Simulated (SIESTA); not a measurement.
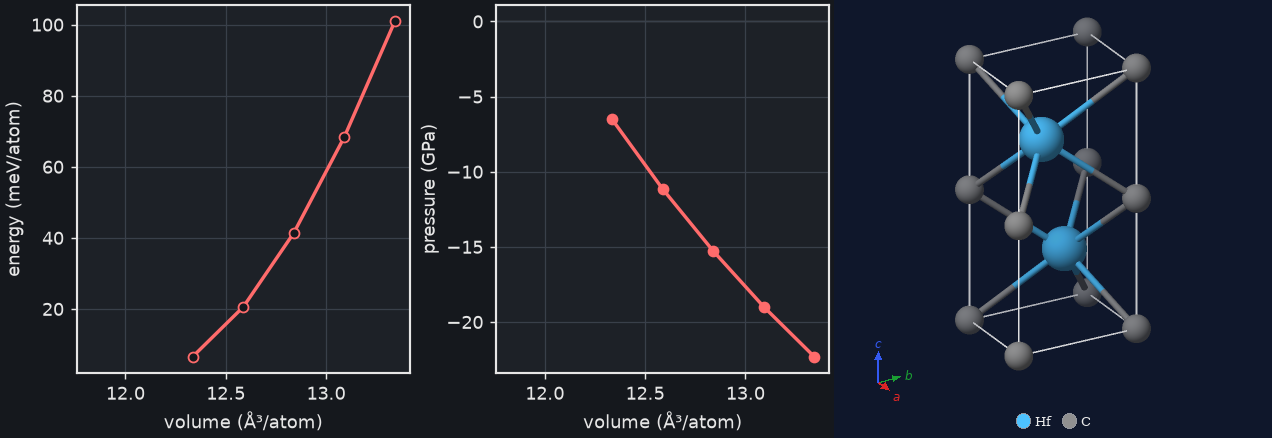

The picture above shows the energy and pressure against volume for HfC, space group P6_3/mmc (No. 194). The conventional cell is drawn beside the plot.

Cell as given: a = 3.343 Å, b = 3.343 Å, c = 5.203 Å, α = 90.00°, β = 90.00°, γ = 120.00°; 4 atoms.

Calculation (SIESTA 5.4.2): DFT in numerical atomic orbitals with pseudopotentials, no spin polarisation; energies at scaled volumes of the given cell, shape and fractions fixed, counted from the fit's minimum, third-order Birch-Murnaghan fit. Level: LDA.

k mesh 9×9×5; occupations Fermi–Dirac; smearing width 0.05 eV; potentials PseudoDojo 0.4 standard, converted to PSML, two zetas on semicore shells; program settings basis DZP, mesh cutoff 800 Ry.

The points at volume 11.83 Å³/atom and 12.08 Å³/atom are left out of the plot. What values does the calculation give there?

```csv
volume (Å³/atom),energy (meV/atom),pressure (GPa)
11.83,2,4.28
12.08,0,-1.40
```

Limits of the calculation: mulliken charges of long orbitals; short basis over semicore shells; the atomic fractions, and in a volume scan the shape, are frozen while scaling, which makes layered, chain and framework solids too stiff.

The LDA equation of state behind this (4 atoms in its input) needed 14 min of wall time on one thread of Arm Neoverse V2. The host was shared with other jobs, which can slow a run.
